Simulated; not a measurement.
## BN: one change and its effect

System: BN (R3m, 2 atoms in the cell).
Method of run 1: Kohn-Sham DFT of a periodic cell, PBEsol with D4, built-in PAW, no spin polarisation.

The structure derives from a Materials Project entry. Text and figures count atoms from 1; the logs count them from 0 in places.

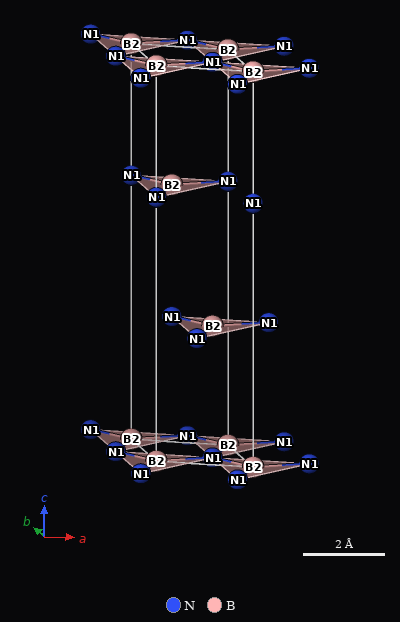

The starting structure (polyhedral view of the cell 3 times as large as that of the calculation, set on its symmetry axes, seen slightly off an axis; polyhedra are completed across the faces of the cell; atoms are numbered from 1 in the order of the input). An atom can appear more than once, as a periodic image.

### The input, run 1
```yaml
crystal:
  lattice:
    - [1.2511217832, 0.7223354983, 3.3729344033]
    - [-1.2511217832, 0.7223354983, 3.3729344033]
    - [0.0, -1.4446709966, 3.3729344033]
  atoms:
    - { symbol: "N", position: [0.6672382, 0.6672382, 0.6672382] }
    - { symbol: B, position: [0.0003288, 0.0003288, 0.0003288] }
hamiltonian:
  xc: pbesol
  pseudopotentials: { kind: paw }
  dispersion: d4
kpoints:
  mp_grid: { grid: [12, 12, 12] }
scf:
  occupations: { method: fermi_dirac, width: 0.05 }
output:
  forces: true
  stress: true
  eigenvalues: true
relax:
  f_tol: 0.01
  max_steps: 40
  cell: { stress_tol: 0.05 }
```

Command:
```bash
dft run input.yaml --threads 2 --pin off --max-ram 5632MiB --backend cpu --events-out ev --progress --plain --runs-dir out
```

Hardware: 2 threads of Arm Neoverse V1, 24 GiB of memory available, shared host.

### Output, shortened to warnings, some set-up lines, iterations and results (run 1)
```
Basis set: ecut = 420 eV, 359 PW (Γ), FFT grids on a1−a3, a2−a3, a3, exchange–correlation on 36×36×50 points (8 copies of the dense FFT grid, shifted against one another)
Symmetry: 6 space group operations
k-points: 189 of 1728 (time reversal used)
Initial density: superposition of atomic densities (neutral atoms: chi_scale 0, normalization atom), corrected by the library's trained network
[...]
SCF iter   1: F=—  HF=-533.964032 eV  |F-HF|=—  |Δ(HF+E_count)|=         —  Δρ=8.82e-3  dr2=1.28e-2  ethr=1.77e-3  ⟨swp⟩=4.1  Hψ=9891  notcnv=0
SCF iter   2: F=—  HF=-533.961342 eV  |F-HF|=—  |Δ(HF+E_count)|=   2.69e-3  Δρ=3.10e-3  dr2=1.21e-3  ethr=1.60e-4  ⟨swp⟩=2.9  Hψ=4303  notcnv=0
SCF iter   3: F=—  HF=-533.961067 eV  |F-HF|=—  |Δ(HF+E_count)|=   2.75e-4  Δρ=8.62e-4  dr2=8.02e-5  ethr=1.52e-5  ⟨swp⟩=2.7  Hψ=2371  notcnv=0
SCF iter   4: F=—  HF=-533.961132 eV  |F-HF|=—  |Δ(HF+E_count)|=   6.47e-5  Δρ=1.37e-4  dr2=1.49e-6  ethr=1.00e-6  ⟨swp⟩=2.6  Hψ=2154  notcnv=0
SCF iter   5: F=-533.961135 eV  HF=-533.961135 eV  |F-HF|=7.28e-8  |Δ(HF+E_count)|=   3.48e-6  Δρ=1.76e-5  dr2=1.73e-8  ethr=1.87e-8  ⟨swp⟩=2.9  Hψ=2258  notcnv=0
[... 56 lines ...]
SCF iter   2: F=—  HF=-533.964357 eV  |F-HF|=—  |Δ(HF+E_count)|=   8.52e-6  Δρ=6.50e-6  dr2=2.12e-9  ethr=1.05e-10  ⟨swp⟩=2.4  Hψ=2224  notcnv=0
SCF iter   3: F=—  HF=-533.964357 eV  |F-HF|=—  |Δ(HF+E_count)|=   4.46e-9  Δρ=2.65e-6  dr2=7.29e-10  ethr=2.64e-11  ⟨swp⟩=2.2  Hψ=2186  notcnv=0
SCF iter   4: F=-533.964357 eV  HF=-533.964357 eV  |F-HF|=9.09e-12  |Δ(HF+E_count)|=  3.87e-12  Δρ=2.81e-7  dr2=6.59e-12  ethr=1.00e-12  ⟨swp⟩=4.1  Hψ=6852  notcnv=0
SCF 10 converged in 4 iterations: F = -533.964357 eV  dr2 = 6.59e-12
relax step  10: F+E_penalty+E_count = -533.96435666 eV  Δ(F+E_penalty+E_count) = +1.016e-4 eV  max|allowed force component| = 5.776e-4 eV/Å  Δτ_max = 0.0000 Å  P = -0.004 GPa …
basis re-selected at this cell: Δ(F+E_penalty+E_count) = +1.016e-4 eV, ΔP = -0.003 GPa vs the last step (what re-selecting the basis moved, of the pressure what is left beyond the Pulay correction that the steps carried, after the strain that the cell walked since its last selection, with what the …
SCF converged after 4 iterations
Free energy (F): -533.964357 eV
Harris-Foulkes:  -533.964357 eV  (|F-HF|=9.09e-12)
Internal energy: -533.964357 eV  (E = F + TS)
E sigma→0 (E₀):  -533.964357 eV
Fermi energy:    7.091836 eV
--- Per-component energies (eV) ---
  E_band       = -16.867732
  E_kinetic    = 182.995102
  E_local      = -330.103243  (includes V_loc(G=0)·N_el)
  E_nonlocal   = 58.041312
  E_hartree    = 104.488684
  E_xc         = -91.299878
  E_vxc        = -113.781911  (∫ρ·V_xc dr)
  E_paw        = -198.948421  (= ΣΔE_a)
  E_vpaw       = -22.996435  (= ΣTr[D̂ρ^β])
  E_aug_tail   = 0.000097  (compensation charges beyond the density's cutoff)
  E_ewald      = -258.989917
  E_disp       = -0.190903  (pairwise vdW)
  E_core_change = 0.042810  (= ΣΔE_core)
  E_smearing   = -0.000000  (= −TS)
  E_closure    = -0.000000  (closes the sum)
  Σ components = -533.964357   (vs F -533.964357, Δ=0.00e0)
--- Forces (eV/Å), atoms counted from 1 ---
  atom   1  N     -0.00000000    -0.00000000    -0.00057740
  atom   2  B      0.00000000     0.00000000     0.00057782
  max |Σ_I F_I| component: 4.27e-7 eV/Å
--- Stress (GPa, compression-positive) ---
        0.002726       0.000000      -0.000000
        0.000000       0.002726       0.000000
       -0.000000       0.000000      -0.016827
  P = ⅓ Tr σ = -0.0038 GPa (-0.038 kbar)
--- Relaxed structure (7 steps of the walk, 7 accepted, 3 SCFs on fresh bases) ---
  F+E_penalty+E_count = -533.96435666 eV   max|allowed force component| = 5.776e-4 eV/Å   (the final SCF, on the basis selected at the relaxed cell)
  cell:  # Å, volume = 17.4337 Å³
    - [1.2506044320154606, 0.722036805473865, 3.217797104564899]
    - [-1.2506044320154606, 0.722036805473865, 3.217797104564899]
    - [3.885786627023508e-33, -1.44407361094773, 3.217797104564899]
  atoms:
    - { symbol: N, position: [0.667318925998079, 0.667318925998079, 0.667318925998079] }
    - { symbol: B, position: [0.00024807400192113543, 0.00024807400192113543, 0.00024807400192113543] }
```

Run 2 used a changed input.

### The two runs side by side

| quantity | run 1 | run 2 |
| --- | --- | --- |
| outcome | converged | converged |
| free energy per atom (eV) | −266.9822 | −266.9912 |
| gap on the mesh (eV) | 4.07 | 4.04 |
| pressure (GPa) | 0.00 | −0.01 |
| volume per atom (Å³) | 8.72 | 8.63 |
| largest force (eV/Å) | 0.001 | 0.000 |
| SCF iterations | 46 | 43 |
| irreducible k-points | 189 | 189 |
| wall time (shared host) | 24 s | 19 s |

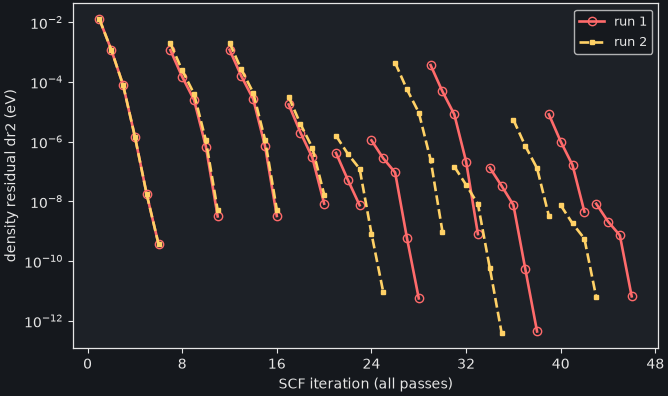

Convergence of the two runs: density residual dr2 against the SCF iteration. A break in a curve parts two SCF passes. Run 1 takes 46 iterations in all, and run 2 takes 43.

Which change of the input explains these differences?

The change (lines with − go, lines with + come):
```diff
-  dispersion: d4
+  dispersion: d3bj
```

The total energies belong to different models, so their difference says nothing on which is more stable or more accurate. The gap on the mesh goes from 4.07 to 4.04 eV. The volume per atom goes from 8.72 to 8.63 Å³. The SCF takes 43 iterations over all geometry steps against 46.

### Output, shortened to warnings, some set-up lines, iterations and results (run 2)
```
Basis set: ecut = 420 eV, 359 PW (Γ), FFT grids on a1−a3, a2−a3, a3, exchange–correlation on 36×36×50 points (8 copies of the dense FFT grid, shifted against one another)
Symmetry: 6 space group operations
k-points: 189 of 1728 (time reversal used)
Initial density: superposition of atomic densities (neutral atoms: chi_scale 0, normalization atom), corrected by the library's trained network
[...]
SCF iter   1: F=—  HF=-533.980451 eV  |F-HF|=—  |Δ(HF+E_count)|=         —  Δρ=8.82e-3  dr2=1.28e-2  ethr=1.77e-3  ⟨swp⟩=4.1  Hψ=9891  notcnv=0
SCF iter   2: F=—  HF=-533.977761 eV  |F-HF|=—  |Δ(HF+E_count)|=   2.69e-3  Δρ=3.10e-3  dr2=1.21e-3  ethr=1.60e-4  ⟨swp⟩=2.9  Hψ=4303  notcnv=0
SCF iter   3: F=—  HF=-533.977486 eV  |F-HF|=—  |Δ(HF+E_count)|=   2.75e-4  Δρ=8.62e-4  dr2=8.02e-5  ethr=1.52e-5  ⟨swp⟩=2.7  Hψ=2371  notcnv=0
SCF iter   4: F=—  HF=-533.977551 eV  |F-HF|=—  |Δ(HF+E_count)|=   6.47e-5  Δρ=1.37e-4  dr2=1.49e-6  ethr=1.00e-6  ⟨swp⟩=2.6  Hψ=2154  notcnv=0
SCF iter   5: F=-533.977554 eV  HF=-533.977554 eV  |F-HF|=7.28e-8  |Δ(HF+E_count)|=   3.48e-6  Δρ=1.76e-5  dr2=1.73e-8  ethr=1.87e-8  ⟨swp⟩=2.9  Hψ=2258  notcnv=0
[... 51 lines ...]
SCF iter   2: F=—  HF=-533.982484 eV  |F-HF|=—  |Δ(HF+E_count)|=   6.74e-6  Δρ=6.60e-6  dr2=1.82e-9  ethr=9.30e-11  ⟨swp⟩=2.4  Hψ=2247  notcnv=0
SCF iter   3: F=—  HF=-533.982484 eV  |F-HF|=—  |Δ(HF+E_count)|=   4.49e-9  Δρ=2.48e-6  dr2=5.67e-10  ethr=2.27e-11  ⟨swp⟩=2.2  Hψ=2173  notcnv=0
SCF iter   4: F=-533.982484 eV  HF=-533.982484 eV  |F-HF|=1.05e-11  |Δ(HF+E_count)|=  9.42e-11  Δρ=2.88e-7  dr2=6.26e-12  ethr=1.00e-12  ⟨swp⟩=4.0  Hψ=6626  notcnv=0
SCF 9 converged in 4 iterations: F = -533.982484 eV  dr2 = 6.26e-12
relax step   9: F+E_penalty+E_count = -533.98248423 eV  Δ(F+E_penalty+E_count) = +1.060e-4 eV  max|allowed force component| = 2.324e-4 eV/Å  Δτ_max = 0.0000 Å  P = -0.008 GPa …
basis re-selected at this cell: Δ(F+E_penalty+E_count) = +1.060e-4 eV, ΔP = -0.003 GPa vs the last step (what re-selecting the basis moved, of the pressure what is left beyond the Pulay correction that the steps carried, after the strain that the cell walked since its last selection, with what the …
SCF converged after 4 iterations
Free energy (F): -533.982484 eV
Harris-Foulkes:  -533.982484 eV  (|F-HF|=1.05e-11)
Internal energy: -533.982484 eV  (E = F + TS)
E sigma→0 (E₀):  -533.982484 eV
Fermi energy:    7.195709 eV
--- Per-component energies (eV) ---
  E_band       = -16.012259
  E_kinetic    = 183.091718
  E_local      = -325.752527  (includes V_loc(G=0)·N_el)
  E_nonlocal   = 58.059844
  E_hartree    = 102.709972
  E_xc         = -91.331342
  E_vxc        = -113.824039  (∫ρ·V_xc dr)
  E_paw        = -198.958059  (= ΣΔE_a)
  E_vpaw       = -23.007271  (= ΣTr[D̂ρ^β])
  E_aug_tail   = 0.000097  (compensation charges beyond the density's cutoff)
  E_ewald      = -261.633999
  E_disp       = -0.210999  (pairwise vdW)
  E_core_change = 0.042810  (= ΣΔE_core)
  E_smearing   = -0.000000  (= −TS)
  E_closure    = -0.000000  (closes the sum)
  Σ components = -533.982484   (vs F -533.982484, Δ=0.00e0)
--- Forces (eV/Å), atoms counted from 1 ---
  atom   1  N      0.00000000     0.00000000    -0.00023228
  atom   2  B      0.00000000    -0.00000000     0.00023261
  max |Σ_I F_I| component: 3.38e-7 eV/Å
--- Stress (GPa, compression-positive) ---
       -0.003835      -0.000000      -0.000000
       -0.000000      -0.003835      -0.000000
       -0.000000      -0.000000      -0.015866
  P = ⅓ Tr σ = -0.0078 GPa (-0.078 kbar)
--- Relaxed structure (6 steps of the walk, 6 accepted, 3 SCFs on fresh bases) ---
  F+E_penalty+E_count = -533.98248423 eV   max|allowed force component| = 2.324e-4 eV/Å   (the final SCF, on the basis selected at the relaxed cell)
  cell:  # Å, volume = 17.2560 Å³
    - [1.2500111893544354, 0.7216942966638272, 3.1880187626079475]
    - [-1.2500111893544354, 0.7216942966638272, 3.1880187626079475]
    - [1.2445575850749803e-33, -1.4433885933276545, 3.1880187626079475]
  atoms:
    - { symbol: N, position: [0.6673414766187953, 0.6673414766187953, 0.6673414766187953] }
    - { symbol: B, position: [0.00022552338120494444, 0.00022552338120494444, 0.00022552338120494444] }
```
